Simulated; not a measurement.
# Geometry relaxation, with input and output: CaF2 (part 1 of 2)

The run: geometry relaxation of CaF2 (Fm-3m, 3 atoms in the cell). Method and program: DFT LDA, scalar-relativistic, plane waves, PAW, no spin polarisation.

The structure derives from an entry of the Crystallography Open Database. It belongs to a series of runs on one base structure; here: relaxed at 16 GPa. Figures and captions count atoms from 1; the log counts them from 0 in places.

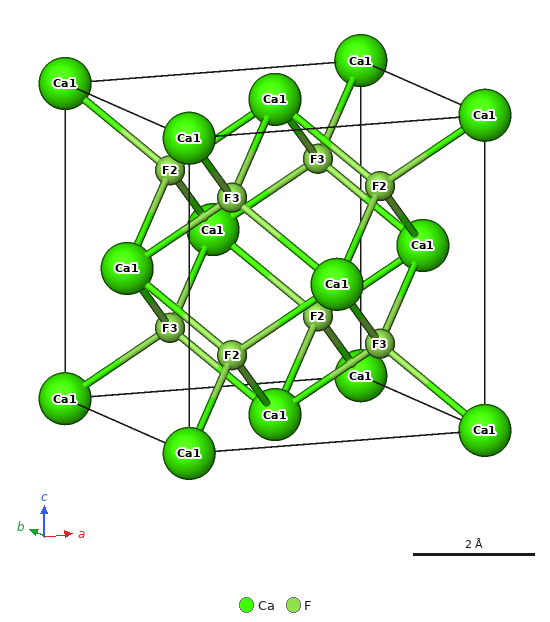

**Figure 1.** The structure as given in the input (ball-and-stick view of the cell 4 times as large as that of the calculation, set on its symmetry axes, seen slightly off an axis; atoms are numbered from 1 in the order of the input). Near neighbours in the crystal (not all of them lie inside the picture): Ca has 8 F at 2.31 Å; F has 4 Ca at 2.31 Å.

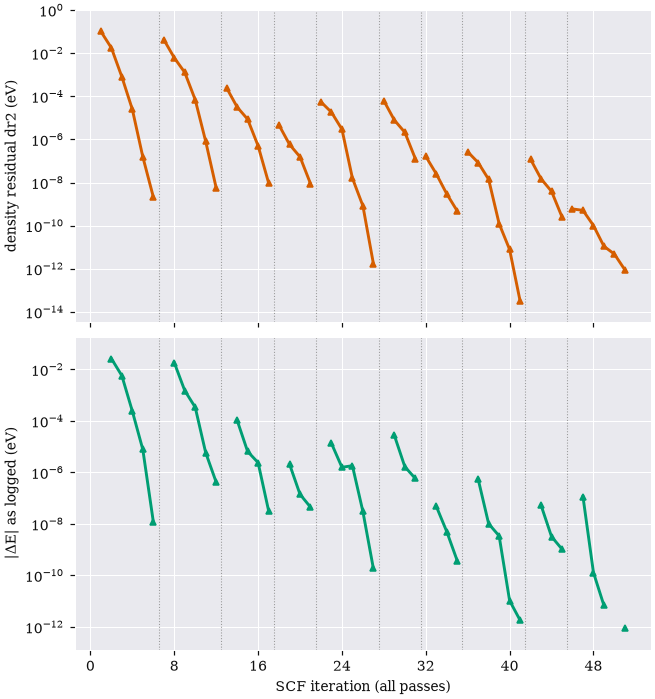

**Figure 2.** Convergence of the self-consistent field: density residual dr2 and size of the energy change against the SCF iteration. The dotted lines part the SCF passes of the relaxation: geometry steps, rejected trials and re-solves on a re-selected basis. The 10 passes take 4 to 6 iterations each, 51 in all.

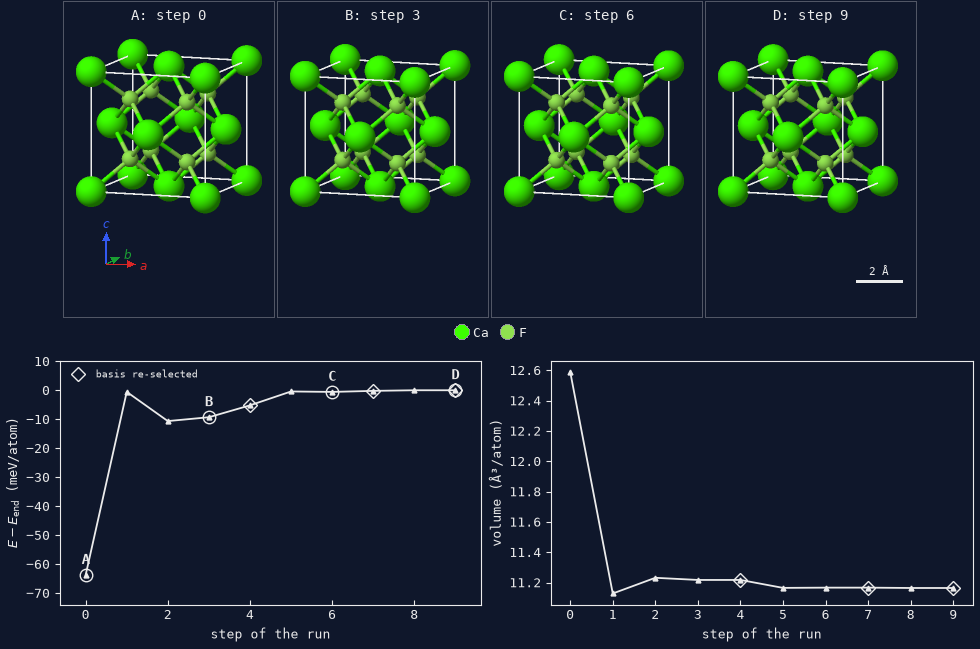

**Figure 3.** Frames of the relaxation (ball-and-stick view of the cell 4 times as large as that of the calculation, set on its symmetry axes, seen slightly off an axis) above the curves, on which the letters mark them (the first geometry is step 0 here and step 1 in the log).

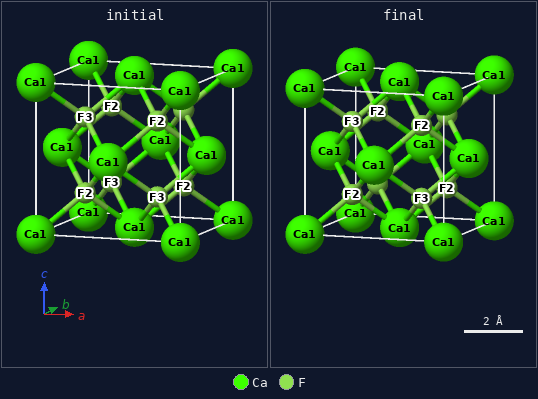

**Figure 4.** Before (left) and after (right) the relaxation, at one scale (ball-and-stick view of the cell 4 times as large as that of the calculation, set on its symmetry axes, seen slightly off an axis). No atom moves by more than 0.005 Å relative to the cell. Cell: a = b = c 5.326 → 5.117 Å (−3.9 %). Volume −11.3 %. Distances before and after: Ca1–F2 2.306 → 2.216 Å. The space group stays Fm-3m (No. 225). The energy rises by 63.8 meV per atom in 6 geometry steps. With the target pressure of 16 GPa, the enthalpy E + pV changes by −78.6 meV per atom. All forces vanish by symmetry, so only the cell relaxes. Pressure: 0.00 GPa at the start and 16.00 GPa at the end. The basis was re-selected twice at an unchanged geometry, which shifts the energy a little without any move. The energy change given includes the shifts at the re-selections in mid-walk, which come without any move. A last SCF at the same geometry on a re-selected plane-wave basis shifts the energy by next to nothing (0.0 meV per atom). (Atoms are counted from 1 in the order of the input.)

These pictures come from the run below.

Input file:
```yaml
crystal:
  lattice:
    - [0.0, 2.6629890307, 2.6629890307]
    - [2.6629890307, 0.0, 2.6629890307]
    - [2.6629890307, 2.6629890307, 0.0]
  atoms:
    - { symbol: Ca, position: [0.0, 0.0, 0.0] }
    - { symbol: F, position: [0.25, 0.25, 0.25] }
    - { symbol: F, position: [0.75, 0.75, 0.75] }
basis:
  ecutwfc: 420
kpoints:
  mp_grid: { grid: [8, 8, 8] }
hamiltonian:
  xc: lda
scf:
  occupations: { method: fixed }
output:
  forces: true
  stress: true
  eigenvalues: true
relax:
  adjacent_minimum: "off"
  f_tol: 0.001
  max_steps: 60
  cell: { stress_tol: 0.02, p_target: 16.0 }
```

Command:
```bash
dft run input.yaml --threads 1 --pin off --max-ram 3072MiB --backend cpu --events-out ev --progress --plain --runs-dir out
```

What the program printed:
```
Engine: dft, x86_64-unknown-linux-gnu
Pseudopotentials: kind: paw
Pseudopotential: Ca, paw, valence charge 10, recommended cutoff 420 eV (normal), Ca.paw
Pseudopotential: F, paw, valence charge 7, recommended cutoff 420 eV (normal), F.paw
Functional definition: SPW92
  exchange = slater_x
  correlation = pw_c
Crystal: 3 atoms, lattice volume = 37.769 Å³
Basis set: ecut = 420 eV, 725 PW (Γ)
Bands: 16, of which v1, the nominal top of the filled ones, is band 12 counted from 1 (11 counted from 0)
Symmetry: 48 space group operations
Space group: Fm-3m (ITA 225), of the structure as read, at distance tolerance 3.4e-5 Å
k-points: 29 of 512
Non-local potential: Ca, projectors of the file, l = 0: 3, l = 1: 2, l = 2: 2
Non-local potential: F, projectors of the file, l = 0: 2, l = 1: 2, l = 2: 1
PAW form: soft (Blöchl's): semilocal exchange-correlation on the pseudo side does not see the compensation charge
PAW frozen core: Ca, regenerated for the run's functional, and the local potential with it (the file was generated under x = pbe(κ = 0.804, μ = 0.2195149727645171), c = pbe(β = 0.06672455060314922))
PAW frozen core: F, regenerated for the run's functional, and the local potential with it (the file was generated under x = pbe(κ = 0.804, μ = 0.2195149727645171), c = pbe(β = 0.06672455060314922))
PAW one-centre angular grid: Ca, 110 points (default); XC on 64 Gauss nodes
PAW one-centre angular grid: F, 110 points (default); XC on 64 Gauss nodes
Initial density: superposition of atomic densities (neutral atoms: chi_scale 0, normalization atom), corrected by the library's trained network
Initial wavefunctions: pseudopotential atomic-orbital guess
Functional: x = slater, c = lda
SCF iter   1: F=—  HF=-3366.688696 eV  |F-HF|=—  |Δ(HF+E_count)|=         —  Δρ=1.95e-2  dr2=1.02e-1  ethr=1.77e-3  ⟨swp⟩=4.3  Hψ=2335  notcnv=0  defer=27
preconditioner: auto → none  [insulator: Δε(μ)=7.107 eV  Ē_g=18.384 eV  n_scr=14 (ndim 8)  ℏωp=28.3 eV  f_vac=0.099  ε∞_Penn≈3.4]
SCF iter   2: F=—  HF=-3366.662066 eV  |F-HF|=—  |Δ(HF+E_count)|=   2.66e-2  Δρ=1.00e-2  dr2=1.77e-2  ethr=4.24e-4  ⟨swp⟩=2.0  Hψ=1046  notcnv=0  defer=52
SCF iter   3: F=—  HF=-3366.656325 eV  |F-HF|=—  |Δ(HF+E_count)|=   5.74e-3  Δρ=2.03e-3  dr2=8.06e-4  ethr=7.38e-5  ⟨swp⟩=2.0  Hψ=736  notcnv=0  defer=52
SCF iter   4: F=—  HF=-3366.656085 eV  |F-HF|=—  |Δ(HF+E_count)|=   2.41e-4  Δρ=4.91e-4  dr2=2.49e-5  ethr=3.36e-6  ⟨swp⟩=2.2  Hψ=707  notcnv=0  defer=55
SCF iter   5: F=—  HF=-3366.656077 eV  |F-HF|=—  |Δ(HF+E_count)|=   7.81e-6  Δρ=3.34e-5  dr2=1.56e-7  ethr=1.04e-7  ⟨swp⟩=2.7  Hψ=781  notcnv=0  defer=20
SCF iter   6: F=-3366.656077 eV  HF=-3366.656077 eV  |F-HF|=1.35e-9  |Δ(HF+E_count)|=   1.24e-8  Δρ=2.73e-6  dr2=2.18e-9  ethr=4.17e-10  ⟨swp⟩=6.2  Hψ=2448  notcnv=0
SCF 1 converged in 6 iterations: F = -3366.656077 eV  dr2 = 2.18e-9
  greatest PAW one-centre occupation: 0.996 electrons in one spin orbital (limit 2), on the Ca atom at site 0 (counted from 0), in its partial waves of l = 0
relax step   1: F+E_penalty+E_count = -3366.65607669 eV  Δ(F+E_penalty+E_count) = +0.000e0 eV  max|allowed force component| = 7.710e-18 eV/Å  Δτ_max = 0.0000 Å  P = -0.003 GPa  Ω = 37.769 Å³  (6 SCF iters, dr2 threshold 1.00e-7 eV, accepted)
Crystal: 3 atoms, lattice volume = 33.383 Å³
Basis set: ecut = 420 eV, 645 PW (Γ)
Initial density: handed on by an earlier stage of this run
Initial wavefunctions: those handed on with the density
iter 1 solved again at ethr=1.80e-4 eV; its pass at ethr=3.10e-3 eV (dr2=4.32e-2 eV) is discarded
SCF iter   1: F=—  HF=-3366.486972 eV  |F-HF|=—  |Δ(HF+E_count)|=         —  Δρ=9.20e-3  dr2=4.30e-2  ethr=1.80e-4  ⟨swp⟩=1.0  Hψ=2602  notcnv=0  defer=18
preconditioner: auto → none  [insulator: Δε(μ)=8.101 eV  Ē_g=19.073 eV  n_scr=14 (ndim 8)  ℏωp=30.1 eV  f_vac=0.057  ε∞_Penn≈3.5]
SCF iter   2: F=—  HF=-3366.468328 eV  |F-HF|=—  |Δ(HF+E_count)|=   1.86e-2  Δρ=5.89e-3  dr2=6.17e-3  ethr=1.79e-4  ⟨swp⟩=2.5  Hψ=887  notcnv=0  defer=49
SCF iter   3: F=—  HF=-3366.466813 eV  |F-HF|=—  |Δ(HF+E_count)|=   1.52e-3  Δρ=2.16e-3  dr2=1.29e-3  ethr=2.57e-5  ⟨swp⟩=2.0  Hψ=842  notcnv=0  defer=55
SCF iter   4: F=—  HF=-3366.466472 eV  |F-HF|=—  |Δ(HF+E_count)|=   3.41e-4  Δρ=6.25e-4  dr2=6.97e-5  ethr=5.37e-6  ⟨swp⟩=2.0  Hψ=700  notcnv=0  defer=55
SCF iter   5: F=—  HF=-3366.466466 eV  |F-HF|=—  |Δ(HF+E_count)|=   5.87e-6  Δρ=7.13e-5  dr2=8.17e-7  ethr=2.90e-7  ⟨swp⟩=2.9  Hψ=880  notcnv=0  defer=35
SCF iter   6: F=-3366.466467 eV  HF=-3366.466467 eV  |F-HF|=4.88e-9  |Δ(HF+E_count)|=   4.20e-7  Δρ=4.19e-6  dr2=5.71e-9  ethr=1.25e-9  ⟨swp⟩=6.7  Hψ=2281  notcnv=0
SCF 2 converged in 6 iterations: F = -3366.466467 eV  dr2 = 5.71e-9
relax step   2: F+E_penalty+E_count = -3366.46646669 eV  Δ(F+E_penalty+E_count) = +1.896e-1 eV  max|allowed force component| = 1.773e-17 eV/Å  Δτ_max = 0.0000 Å  P = +17.381 GPa  Ω = 33.383 Å³  energy of the carried Pulay correction = +2.540e-2 eV  (6 SCF iters, dr2 threshold 3.00e-7 eV, accepted)
Crystal: 3 atoms, lattice volume = 33.693 Å³
iter 1 solved again at ethr=1.12e-6 eV; its pass at ethr=3.10e-3 eV (dr2=2.69e-4 eV) is discarded
SCF iter   1: F=—  HF=-3366.496817 eV  |F-HF|=—  |Δ(HF+E_count)|=         —  Δρ=6.96e-4  dr2=2.44e-4  ethr=1.12e-6  ⟨swp⟩=2.0  Hψ=2475  notcnv=0  defer=37
preconditioner: auto → none  [insulator: Δε(μ)=8.125 eV  Ē_g=19.179 eV  n_scr=14 (ndim 8)  ℏωp=30.0 eV  f_vac=0.084  ε∞_Penn≈3.4]
SCF iter   2: F=—  HF=-3366.496709 eV  |F-HF|=—  |Δ(HF+E_count)|=   1.07e-4  Δρ=3.95e-4  dr2=3.19e-5  ethr=1.02e-6  ⟨swp⟩=2.0  Hψ=865  notcnv=0  defer=55
SCF iter   3: F=—  HF=-3366.496703 eV  |F-HF|=—  |Δ(HF+E_count)|=   6.55e-6  Δρ=1.90e-4  dr2=8.72e-6  ethr=1.33e-7  ⟨swp⟩=2.0  Hψ=783  notcnv=0  defer=55
SCF iter   4: F=—  HF=-3366.496700 eV  |F-HF|=—  |Δ(HF+E_count)|=   2.41e-6  Δρ=5.22e-5  dr2=5.07e-7  ethr=3.63e-8  ⟨swp⟩=2.0  Hψ=640  notcnv=0  defer=55
SCF iter   5: F=-3366.496700 eV  HF=-3366.496700 eV  |F-HF|=1.96e-9  |Δ(HF+E_count)|=   3.32e-8  Δρ=7.19e-6  dr2=9.84e-9  ethr=1.25e-9  ⟨swp⟩=7.0  Hψ=2210  notcnv=0
SCF 3 converged in 5 iterations: F = -3366.496700 eV  dr2 = 9.84e-9
relax step   3: F+E_penalty+E_count = -3366.49670046 eV  Δ(F+E_penalty+E_count) = -3.023e-2 eV  max|allowed force component| = 1.002e-17 eV/Å  Δτ_max = 0.0000 Å  P = +15.782 GPa  Ω = 33.693 Å³  energy of the carried Pulay correction = +2.350e-2 eV  (5 SCF iters, dr2 threshold 3.00e-7 eV, accepted)
Crystal: 3 atoms, lattice volume = 33.651 Å³
iter 1 solved again at ethr=2.08e-8 eV; its pass at ethr=3.10e-3 eV (dr2=4.98e-6 eV) is discarded
SCF iter   1: F=—  HF=-3366.492727 eV  |F-HF|=—  |Δ(HF+E_count)|=         —  Δρ=9.55e-5  dr2=4.58e-6  ethr=2.08e-8  ⟨swp⟩=2.0  Hψ=2397  notcnv=0
preconditioner: auto → none  [insulator: Δε(μ)=8.127 eV  Ē_g=19.174 eV  n_scr=14 (ndim 8)  ℏωp=30.0 eV  f_vac=0.084  ε∞_Penn≈3.5]
SCF iter   2: F=—  HF=-3366.492725 eV  |F-HF|=—  |Δ(HF+E_count)|=   2.10e-6  Δρ=5.52e-5  dr2=5.87e-7  ethr=1.91e-8  ⟨swp⟩=2.0  Hψ=738  notcnv=0
SCF iter   3: F=—  HF=-3366.492724 eV  |F-HF|=—  |Δ(HF+E_count)|=   1.42e-7  Δρ=2.49e-5  dr2=1.56e-7  ethr=4.96e-10  ⟨swp⟩=6.1  Hψ=2324  notcnv=0
SCF iter   4: F=-3366.492724 eV  HF=-3366.492724 eV  |F-HF|=2.94e-9  |Δ(HF+E_count)|=   4.49e-8  Δρ=7.06e-6  dr2=8.95e-9  ethr=4.96e-10  ⟨swp⟩=4.3  Hψ=1641  notcnv=0
SCF 4 converged in 4 iterations: F = -3366.492724 eV  dr2 = 8.95e-9
relax step   4: F+E_penalty+E_count = -3366.49272432 eV  Δ(F+E_penalty+E_count) = +3.976e-3 eV  max|allowed force component| = 1.812e-17 eV/Å  Δτ_max = 0.0000 Å  P = +15.997 GPa  Ω = 33.651 Å³  energy of the carried Pulay correction = +2.376e-2 eV  (4 SCF iters, dr2 threshold 1.19e-7 eV, accepted)
Initial wavefunctions: pseudopotential atomic-orbital guess (no wavefunctions were taken with the density)
iter 1 solved again at ethr=7.12e-7 eV; its pass at ethr=3.10e-3 eV (dr2=1.71e-4 eV) is discarded
SCF iter   1: F=—  HF=-3366.480422 eV  |F-HF|=—  |Δ(HF+E_count)|=         —  Δρ=1.10e-3  dr2=5.50e-5  ethr=7.12e-7  ⟨swp⟩=2.0  Hψ=3505  notcnv=0  defer=53
preconditioner: auto → none  [insulator: Δε(μ)=8.125 eV  Ē_g=19.175 eV  n_scr=14 (ndim 8)  ℏωp=30.0 eV  f_vac=0.072  ε∞_Penn≈3.5]
SCF iter   2: F=—  HF=-3366.480409 eV  |F-HF|=—  |Δ(HF+E_count)|=   1.35e-5  Δρ=4.66e-4  dr2=1.83e-5  ethr=2.29e-7  ⟨swp⟩=2.0  Hψ=783  notcnv=0  defer=21
SCF iter   3: F=—  HF=-3366.480407 eV  |F-HF|=—  |Δ(HF+E_count)|=   1.59e-6  Δρ=2.35e-4  dr2=2.98e-6  ethr=7.63e-8  ⟨swp⟩=2.0  Hψ=634  notcnv=0  defer=2
SCF iter   4: F=—  HF=-3366.480409 eV  |F-HF|=—  |Δ(HF+E_count)|=   1.83e-6  Δρ=1.46e-5  dr2=1.60e-8  ethr=1.24e-8  ⟨swp⟩=2.1  Hψ=778  notcnv=0
SCF iter   5: F=—  HF=-3366.480409 eV  |F-HF|=—  |Δ(HF+E_count)|=   3.05e-8  Δρ=3.08e-6  dr2=8.35e-10  ethr=6.68e-11  ⟨swp⟩=2.0  Hψ=680  notcnv=0
SCF iter   6: F=-3366.480409 eV  HF=-3366.480409 eV  |F-HF|=9.09e-13  |Δ(HF+E_count)|=  1.87e-10  Δρ=1.06e-7  dr2=1.76e-12  ethr=1.00e-12  ⟨swp⟩=4.3  Hψ=2145  notcnv=0
SCF 5 converged in 6 iterations: F = -3366.480409 eV  dr2 = 1.76e-12
relax step   5: F+E_penalty+E_count = -3366.48040885 eV  Δ(F+E_penalty+E_count) = +1.232e-2 eV  max|allowed force component| = 5.782e-18 eV/Å  Δτ_max = 0.0000 Å  P = +15.206 GPa  Ω = 33.651 Å³  stress off target by 7.94e-1 GPa  SCF on the basis re-selected at this cell (its energy is not comparable with the rows above)  (6 SCF iters)
basis re-selected at this cell: Δ(F+E_penalty+E_count) = +1.232e-2 eV, ΔP = -0.791 GPa vs the last step (what re-selecting the basis moved, of the pressure what is left beyond the Pulay correction that the steps carried, after the strain that the cell walked since its last selection, with what the two solves' SCF thresholds leave and, on support functions, any second-order correction that the steps lacked; it is no measure of the basis error at this ecutwfc). The dense FFT grid was sized anew with the basis: this SCF ran on 25×25×25 points, the steps before it on 27×27×27, so part of this shift can come from that change (see relax.cell in the input reference). This SCF's stress stands 7.94e-1 GPa from its target on what of the cell is left free (relax.cell.stress_tol is 2.00e-2 GPa) and its largest allowed force component is 5.78e-18 eV/Å (relax.f_tol is 1.00e-3 eV/Å): not within both, so this SCF does not close the relaxation
Crystal: 3 atoms, lattice volume = 33.494 Å³
iter 1 solved again at ethr=2.84e-7 eV; its pass at ethr=3.10e-3 eV (dr2=6.83e-5 eV) is discarded
```

Timing: the LDA cell relaxation behind this (3 atoms in its input) took 14 s of wall time on one thread of Intel Xeon Platinum 8259CL (Skylake/Cascade Lake), with a peak memory of 0.31 GiB. The host was shared, so the time is rough. The program was a development build.
